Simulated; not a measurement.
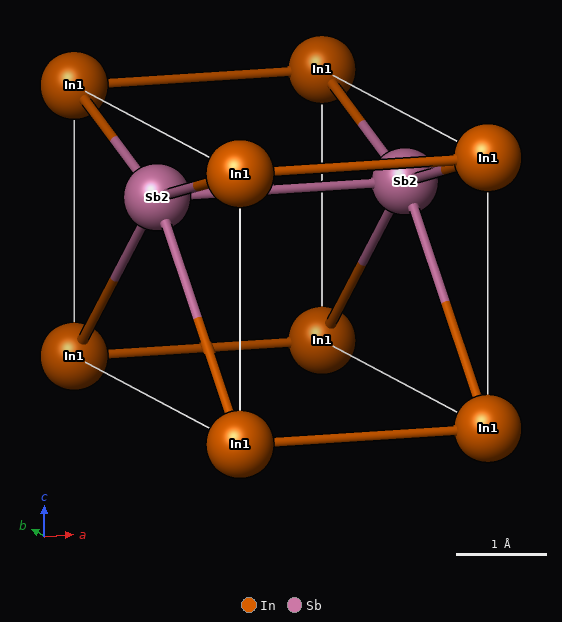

**Figure 1.** The structure as given in the input (ball-and-stick view of the cell of the calculation, seen slightly off an axis; atoms are numbered from 1 in the order of the input).

## InSb: a failed or faulty run and its cure

System: InSb (2 atoms in the cell).
Method of run A: DFT, PBE, all-electron LAPW, scalar-relativistic.

The structure derives from an entry of the Crystallography Open Database. Text and figures count atoms from 1; the logs count them from 0 in places.

Input file, run A:
```yaml
crystal:
  lattice:
    - [2.919, 0.0, 0.0]
    - [0.0, 5.618, 0.0]
    - [0.0, 0.0, 3.066]
  atoms:
    - { symbol: In, position: [0.0, 0.0, 0.0] }
    - { symbol: Sb, position: [0.0, 0.5, 0.75] }
kpoints:
  mp_grid: { grid: [12, 7, 12] }
scf:
  occupations: { method: fermi_dirac, width: 0.05 }
hamiltonian:
  xc: pbe
  pseudopotentials:
    kind: all_electron
    lapw: { basis_error: 0.001, muffin_tin_radii: { In: 1.631, Sb: 1.631 } }
output:
  forces: true
  stress: true
  eigenvalues: true
```

Hardware: 1 CPU thread, shared host.

Output (run A):
```
Error: `kind: all_electron` solves this crystal on LAPW (the input types lapw, or this build lists no dataset of some species for it), and no LAPW basis is found for it: the given muffin-tin radii of In and In, or the smallest supported ones, add up to 3.262 Å, and 2.919 Å are free between these atoms; give smaller radii, or leave one out; where each species has a listed dataset, leave lapw and dirac_shells out and run without spin–orbit coupling, or set another kind (and leave the keys of all_electron out)
```

Question: Diagnose this run and give a change of the input that cures it.

Answer: The program refused the input: “`kind: all_electron` solves this crystal on LAPW (the input types lapw, or this build lists no dataset of some species for it), and no LAPW basis is found for it: the given muffin-tin radii of In and In, or the smallest supported ones, add up to 3.262 Å, and 2.919 Å are free between these atoms; give smaller radii, or leave one out …”

A run of the same system that converges differs from this input as follows (lines with − go, lines with + come):
```diff
-    lapw: { basis_error: 0.001, muffin_tin_radii: { In: 1.631, Sb: 1.631 } }
+    lapw: { basis_error: 0.001, muffin_tin_radii: { In: 0.874, Sb: 0.874 } }
```

Output, shortened to warnings, some set-up lines, iterations and results (run B):
```
WARN: Davidson cushion dropped: with the persistent Ritz cushion the entry's largest phase would hold 2.53 GiB against the 2.50 GiB of host memory that it is held to; no solve now takes extra bands over from the last
Basis set: ecut = 747.3038960492195 eV, 2341 PW (Γ), exchange–correlation at level 2
Symmetry: 4 space group operations
k-points: 196 of 1008 (time reversal used)
Initial density: superposition of atomic densities (chi_scale 0.1, normalization cell, long waves kept (reshape's long-wave potential 0.07 eV rms))
[...]
SCF iter   1: F=—  HF=-336413.833255 eV  |F-HF|=—  |Δ(HF+E_count)|=         —  Δρ=1.64e-2  dr2=1.36e-1  ethr=1.70e-4  ⟨swp⟩=3.2  Hψ=53514  notcnv=0
SCF iter   2: F=—  HF=-336413.813891 eV  |F-HF|=—  |Δ(HF+E_count)|=   1.94e-2  Δρ=5.13e-3  dr2=1.09e-2  ethr=1.36e-5  ⟨swp⟩=2.0  Hψ=45348  notcnv=0
SCF iter   3: F=—  HF=-336413.805549 eV  |F-HF|=—  |Δ(HF+E_count)|=   8.34e-3  Δρ=1.91e-3  dr2=1.75e-3  ethr=1.36e-5  ⟨swp⟩=3.1  Hψ=27244  notcnv=0  defer=6
SCF iter   4: F=—  HF=-336413.803823 eV  |F-HF|=—  |Δ(HF+E_count)|=   1.73e-3  Δρ=6.05e-4  dr2=1.78e-4  ethr=2.18e-6  ⟨swp⟩=3.0  Hψ=25345  notcnv=0
SCF iter   5: F=—  HF=-336413.803783 eV  |F-HF|=—  |Δ(HF+E_count)|=   4.02e-5  Δρ=1.44e-4  dr2=1.00e-5  ethr=2.23e-7  ⟨swp⟩=3.0  Hψ=25158  notcnv=0
SCF iter   6: F=—  HF=-336413.803780 eV  |F-HF|=—  |Δ(HF+E_count)|=   2.21e-6  Δρ=2.94e-5  dr2=4.20e-7  ethr=1.25e-8  ⟨swp⟩=3.0  Hψ=25632  notcnv=0
SCF iter   7: F=-336413.803780 eV  HF=-336413.803780 eV  |F-HF|=1.11e-9  |Δ(HF+E_count)|=   1.32e-7  Δρ=7.38e-6  dr2=2.27e-8  ethr=5.24e-10  ⟨swp⟩=3.0  Hψ=25758  notcnv=0
SCF 1 converged in 7 iterations: F = -336413.803780 eV  dr2 = 2.27e-8
SCF converged after 7 iterations
Free energy (F): -336413.803780 eV
Harris-Foulkes:  -336413.803780 eV  (|F-HF|=1.11e-9)
Internal energy: -336413.796454 eV  (E = F + TS)
E sigma→0 (E₀):  -336413.800117 eV
Entropy (-TS):   -0.007326 eV (-3.663 meV/atom)
Fermi energy:    14.994008 eV
--- Per-component energies (eV) ---
  E_band       = -21924.472177
  E_kinetic    = 353866.726981
  E_xc         = -8998.579043
  E_electrostatic = -681281.944392  (all electrons and nuclei)
  E_smearing   = -0.007326  (= −TS)
  E_closure    = 0.000000  (closes the sum)
  E_atoms      = -336407.490643  (free atoms, spherical and without spin; not in F)
  Σ components = -336413.803780   (vs F -336413.803780, Δ=0.00e0)
  Basis errors (estimates in eV, not in F): energy 4.3e-4 per atom: plane waves 4.1e-4 (2.7e-4 summed), levels above the bands 5.0e-93, relativity 1.7e-7, radial functions 1.4e-5, core shells 2.1e-11; eigenvalues (radial functions only) 3.6e-5; not estimated: angular momenta, meshes, grids; target …
--- Forces (eV/Å), atoms counted from 1 ---
  atom   1  In     0.00000000     0.00000000     0.21577376
  atom   2  Sb     0.00000000     0.00000000    -0.21570714
  max |Σ_I F_I| component: 6.66e-5 eV/Å
--- Stress (GPa, compression-positive) ---
       11.022572       0.000000       0.000000
        0.000000      13.000883       0.000000
        0.000000       0.000000       5.559238
  P = ⅓ Tr σ = 9.8609 GPa (98.609 kbar)
```

The two runs side by side:

```csv
quantity,run A,run B
outcome,refused,converged
free energy per atom (eV),–,−168206.9019
pressure (GPa),–,9.86
volume per atom (Å³),–,25.14
largest force (eV/Å),–,0.216
SCF iterations,–,7
irreducible k-points,–,196
plane waves at Γ,–,2341
```
